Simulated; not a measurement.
## Electronic structure of CuH3NCl in real space

```yaml
crystal:
  lattice:
    - [8.03494, 0.00000, 0.00000]
    - [0.00000, 8.03494, 0.00000]
    - [0.00000, 0.00000, 8.03494]
  atoms:
    - { symbol: Cu, position: [0.37712, 0.37712, 0.37712] }
    - { symbol: Cu, position: [0.87712, 0.87712, 0.87712] }
    - { symbol: Cu, position: [0.12288, 0.37712, 0.62288] }
    - { symbol: Cu, position: [0.62288, 0.87712, 0.12288] }
    - { symbol: Cu, position: [0.62288, 0.12288, 0.37712] }
    - { symbol: Cu, position: [0.12288, 0.62288, 0.87712] }
    - { symbol: Cu, position: [0.37712, 0.62288, 0.12288] }
    - { symbol: Cu, position: [0.87712, 0.12288, 0.62288] }
    - { symbol: H, position: [0.07983, 0.93908, 0.09224] }
    - { symbol: H, position: [0.57983, 0.43908, 0.59224] }
    - { symbol: H, position: [0.07983, 0.06092, 0.40776] }
    - { symbol: H, position: [0.57983, 0.56092, 0.90776] }
    - { symbol: H, position: [0.43908, 0.40776, 0.92017] }
    - { symbol: H, position: [0.93908, 0.90776, 0.42017] }
    - { symbol: H, position: [0.40776, 0.92017, 0.43908] }
    - { symbol: H, position: [0.90776, 0.42017, 0.93908] }
    - { symbol: H, position: [0.42017, 0.06092, 0.59224] }
    - { symbol: H, position: [0.92017, 0.56092, 0.09224] }
    - { symbol: H, position: [0.59224, 0.42017, 0.06092] }
    - { symbol: H, position: [0.09224, 0.92017, 0.56092] }
    - { symbol: H, position: [0.06092, 0.40776, 0.07983] }
    - { symbol: H, position: [0.56092, 0.90776, 0.57983] }
    - { symbol: H, position: [0.06092, 0.59224, 0.42017] }
    - { symbol: H, position: [0.56092, 0.09224, 0.92017] }
    - { symbol: H, position: [0.09224, 0.07983, 0.93908] }
    - { symbol: H, position: [0.59224, 0.57983, 0.43908] }
    - { symbol: H, position: [0.92017, 0.43908, 0.40776] }
    - { symbol: H, position: [0.42017, 0.93908, 0.90776] }
    - { symbol: H, position: [0.40776, 0.07983, 0.06092] }
    - { symbol: H, position: [0.90776, 0.57983, 0.56092] }
    - { symbol: H, position: [0.93908, 0.09224, 0.07983] }
    - { symbol: H, position: [0.43908, 0.59224, 0.57983] }
    - { symbol: N, position: [0.49029, 0.00971, 0.99029] }
    - { symbol: N, position: [0.99029, 0.50971, 0.49029] }
    - { symbol: N, position: [0.00971, 0.00971, 0.00971] }
    - { symbol: N, position: [0.50971, 0.50971, 0.50971] }
    - { symbol: N, position: [0.00971, 0.99029, 0.49029] }
    - { symbol: N, position: [0.50971, 0.49029, 0.99029] }
    - { symbol: N, position: [0.99029, 0.49029, 0.00971] }
    - { symbol: N, position: [0.49029, 0.99029, 0.50971] }
    - { symbol: Cl, position: [0.22866, 0.22866, 0.22866] }
    - { symbol: Cl, position: [0.72866, 0.72866, 0.72866] }
    - { symbol: Cl, position: [0.22866, 0.77134, 0.27134] }
    - { symbol: Cl, position: [0.72866, 0.27134, 0.77134] }
    - { symbol: Cl, position: [0.27134, 0.22866, 0.77134] }
    - { symbol: Cl, position: [0.77134, 0.72866, 0.27134] }
    - { symbol: Cl, position: [0.77134, 0.27134, 0.22866] }
    - { symbol: Cl, position: [0.27134, 0.77134, 0.72866] }
```

Space group I2₁3; a structure from a database of computed crystals, not necessarily the ambient phase; computed without spin polarisation.

Computed with an electronic-structure code, DFT LDA, scalar-relativistic, plane waves, PAW.

In a PAW calculation such maps are meaningful between the atoms, not at the nuclei.

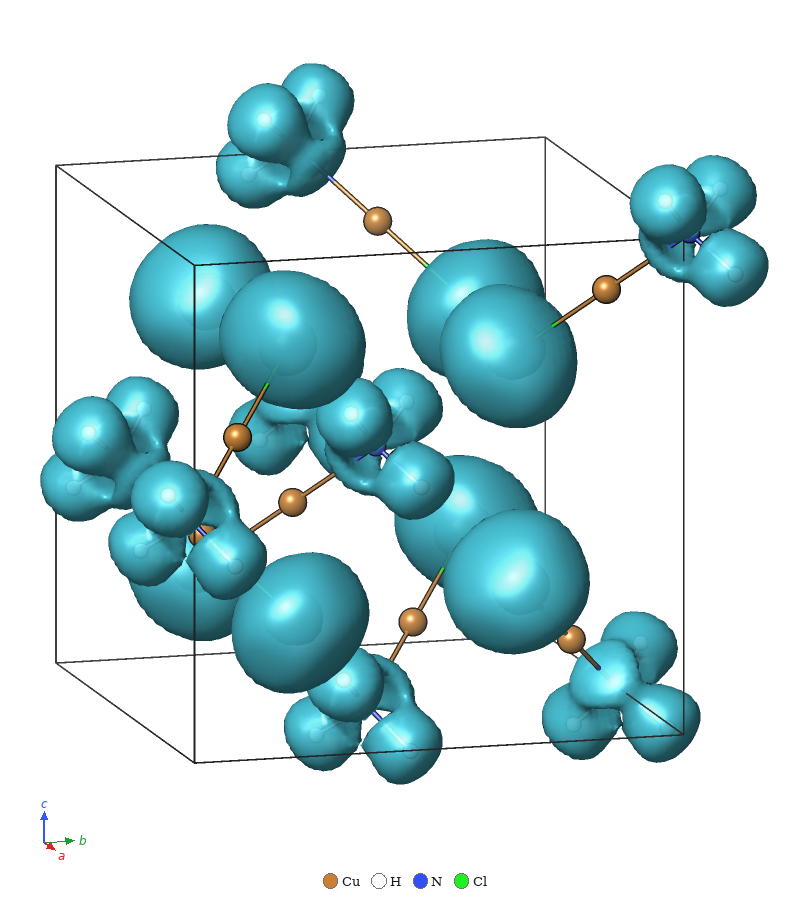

Figure 1. Isosurface of the electron localisation function at 0.75 (cyan), seen slightly off an axis. Only the valence region is drawn (cores and ρ < 0.01 e/Å³ removed). Sticks mark near contacts.

Identify the bonds, lone pairs and shells in this picture.

Answer. The ELF exceeds this value in eight regions wrapped around Cl (the valence shell of each) and eight joined regions spread over several atoms (H, N), in which their bonds and any lone pairs are merged, counted in one cell of 48 atoms. Any copies at cell faces, edges or corners count once. Profiles from the grid: N–H (1.04 Å): the ELF climbs to about 1 towards the hydrogen, as it does in any bond to H: an ordinary covalent bond to hydrogen. Cu–N (1.85 Å): the ELF peaks at about 0.90 in the valence shell of N, 0.6 Å from its nucleus, and is about 0.30 at the midpoint.

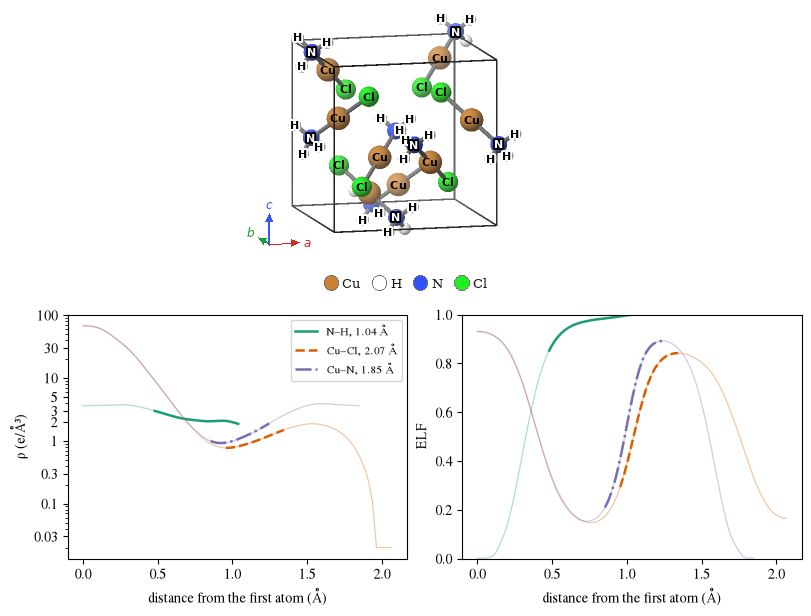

Figure 2. Valence pseudo-density and electron localisation function along straight lines between neighbouring atoms. Thin, pale parts lie inside the atomic spheres. The structure is drawn too.

Compare the contacts.

Answer. N–H (1.04 Å): ρ at the midpoint is about 2.8 e/Å³; the ELF climbs to about 1 towards the hydrogen (a covalent bond by its length).
Cu–Cl (2.07 Å): ρ at the midpoint is about 0.81 e/Å³; the ELF peaks at about 0.85 in the valence shell of Cl, 0.7 Å from its nucleus, and is about 0.45 at the midpoint.
Cu–N (1.85 Å): ρ is about 0.92 e/Å³ halfway; the ELF peaks at about 0.90 in the valence shell of N, 0.6 Å from its nucleus, and is about 0.30 at the midpoint.

Metal or insulator at this level of theory?

Answer. It is gapped, with a Kohn–Sham gap of 2.2 eV on the k-point mesh, an upper bound to the gap of this method.

The LDA cell relaxation behind this (24 atoms in its input) took 25 s on 8 threads of Intel Xeon at 2.5 GHz (Skylake/Cascade Lake), with a peak memory of 1.3 GiB. The command was `dft run input.yaml --threads 8 --pin off --max-ram 22528MiB --backend cpu --events-out ev --progress --plain --runs-dir out`. The host was shared, so the time is rough. The program was a development build.
